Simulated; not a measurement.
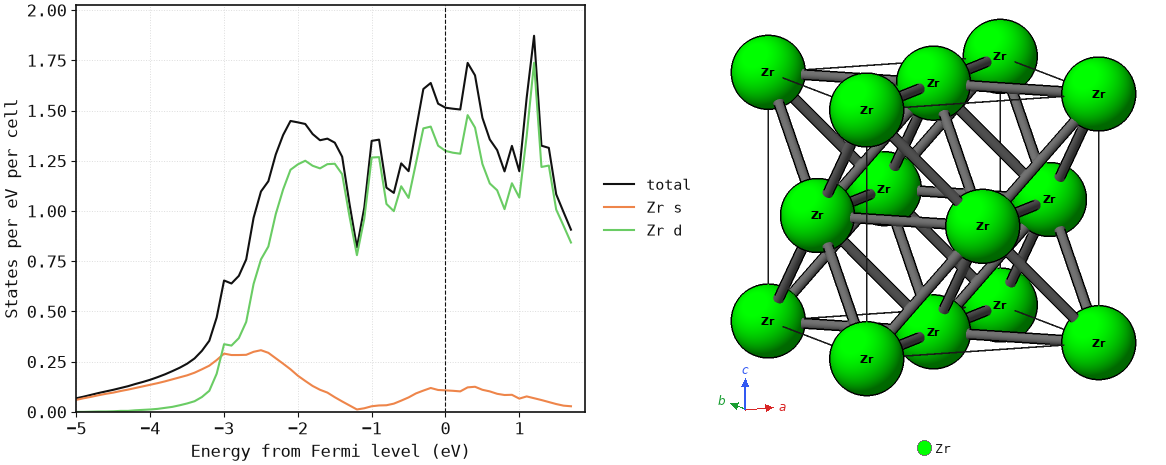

Density of states, beside the structure. Energies are counted from the Fermi level. The partial curves are projected on Löwdin-orthogonalised atomic shells.

System: fcc Zr, space group Fm-3m, 1 atom in the primitive cell; cubic a = 4.510 Å.

Computed with an electronic-structure code: PBE with D3(BJ) dispersion, Zr d U = 6 eV, PseudoDojo standard (PBE files), spin-orbit coupling, no magnetisation, 10×10×10 k mesh in the self-consistent step, 898 eV cutoff, Gaussian smearing of 0.025 eV.

Metal or insulator, and how many states lie at the Fermi level?

Answer. It is a metal. The density of states at the Fermi level is about 1.5 per eV and cell (mean within 0.25 eV).

Which states dominate at the Fermi level?

Answer. By projected weight, the states within 0.3 eV of the Fermi level are Zr d almost alone.

The density of states comes from the program's own step for it, whose mesh and broadening can differ from those of the self-consistent step. This isn't the form of Zr at room conditions, which is hcp.

Run time: the run behind this needed 39 s (wall time) on one thread of Intel Xeon Platinum 8259CL (Skylake/Cascade Lake), with a peak memory of 0.57 GiB. The host was shared, so the time is rough. The program was a development build.
